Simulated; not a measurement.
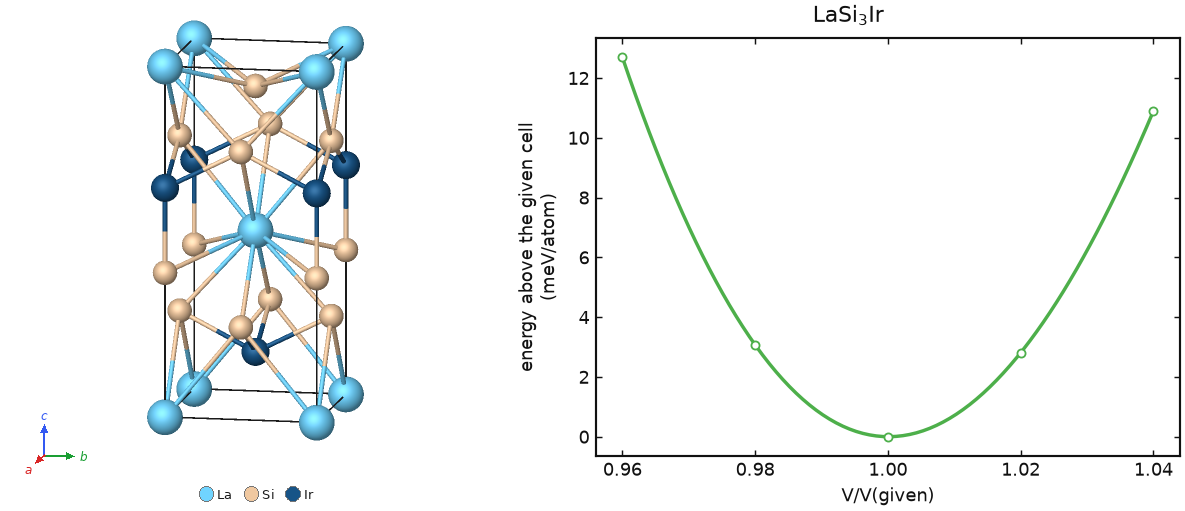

The figure shows the energy above the given cell against V/V(given) for LaSi₃Ir, space group I4mm (No. 107). The conventional cell is drawn beside the plot.

Starting cell:
```yaml
crystal:
  lattice:
    - [-2.12620, 2.12620, 4.91163]
    - [2.12620, -2.12620, 4.91163]
    - [2.12620, 2.12620, -4.91163]
  atoms:
    - { symbol: La, position: [0.99915, 0.99915, 0.00000] }
    - { symbol: Si, position: [0.76305, 0.26305, 0.50000] }
    - { symbol: Si, position: [0.26305, 0.76305, 0.50000] }
    - { symbol: Si, position: [0.41119, 0.41119, 0.00000] }
    - { symbol: Ir, position: [0.65306, 0.65306, 0.00000] }
```

Calculation: plane-wave density functional theory, PAW datasets, Gaussian smearing 0.05 eV: equation of state, the given zero-pressure cell scaled in volume with shape and atoms relaxed (as far as symmetry leaves them free). Level: PBE with D3(BJ)-ATM, no spin polarisation. The state reached is without moments.

exact exchange fraction 0; fraction rule fixed; exchange screening 0 1/Å; wave cutoff 420 eV; k mesh 8×8×8.

V(given) is 17.76 Å³/atom.

From this curve and the settings, what does the calculation give for the pressure at the same points?

The pressure falls from 5.92 GPa at V/V(given) 0.96 to −4.75 GPa at 1.04, and changes sign near 1.00.

```
V/V(given)  pressure (GPa)
      0.96            5.92
      0.98            2.80
      1.00            0.02
      1.02           -2.51
      1.04           -4.75
```

Keep in mind: no spin-orbit coupling, which matters for these elements.

Time and hardware: 5 of the runs behind this (inputs of 5 atoms) needed 5.9 to 13 s of wall time each (median 12 s), on 8 threads of Arm Neoverse V1. Launch command: `dft run input.yaml --threads 8 --pin off --max-ram 12288MiB --backend cpu --events-out ev --progress --plain --runs-dir out`. The hosts were shared with other jobs. The program was a development build.
